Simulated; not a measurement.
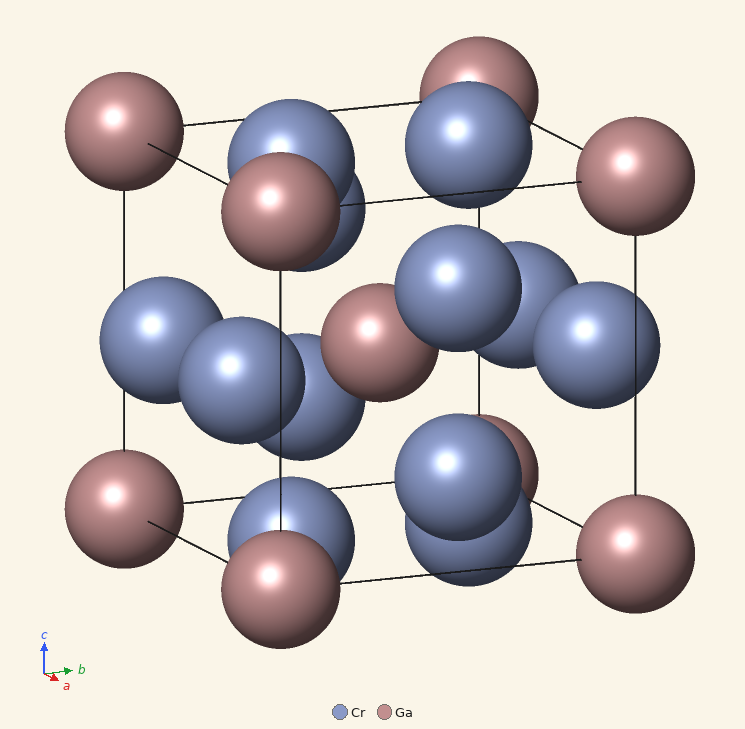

This spheres-only model is shown slightly off an axis. The simulation cell is outlined; an atom on or near a face, edge or corner is repeated at each equivalent position.

```xyz
8
Lattice="4.6622 0.0000 0.0000 0.0000 4.6622 0.0000 0.0000 0.0000 4.6622" Properties=species:S:1:pos:R:3 pbc="T T T"
Cr    1.1656    0.0000    2.3311
Cr    2.3311    3.4967    0.0000
Cr    3.4967    0.0000    2.3311
Cr    2.3311    1.1656    0.0000
Cr    0.0000    2.3311    3.4967
Cr    0.0000    2.3311    1.1656
Ga    0.0000    0.0000    0.0000
Ga    2.3311    2.3311    2.3311
```

Theory: DFT, PAW plane waves, PBE, spin-orbit. Numerical settings: cutoff 420 eV, a 7×7×7 k-point grid, Fermi-Dirac smearing of 0.14 eV, no moments seeded, so the run stays non-magnetic, spinor wavefunctions.

List the Bader charges.

Cr +0.17 e; Ga -0.52 e.

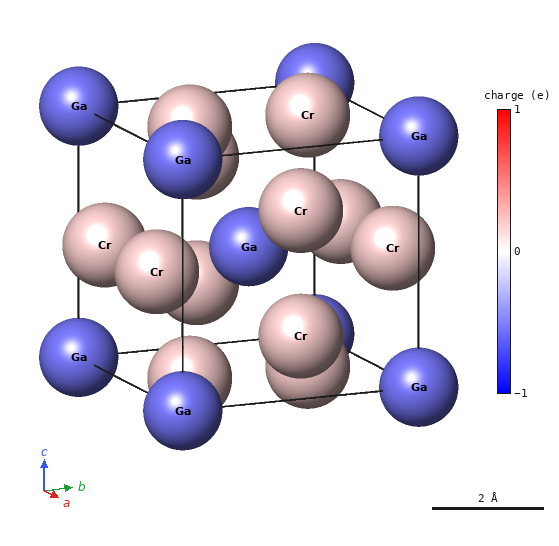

The atoms coloured by those charges.

Shown is a structure as deposited in the Crystallography Open Database, scaled to 100.7 % of the listed volume, as it stood before any relaxation. The program was used for an electronic-structure calculation on it.

At this level of theory the cell isn't at rest (stretched, at -8 GPa), so its distances can differ from those at equilibrium, the more so the softer the solid.

The run behind this (8 atoms in its input) took 40 s of wall time on 4 threads (processor not recorded). The program was a development build.
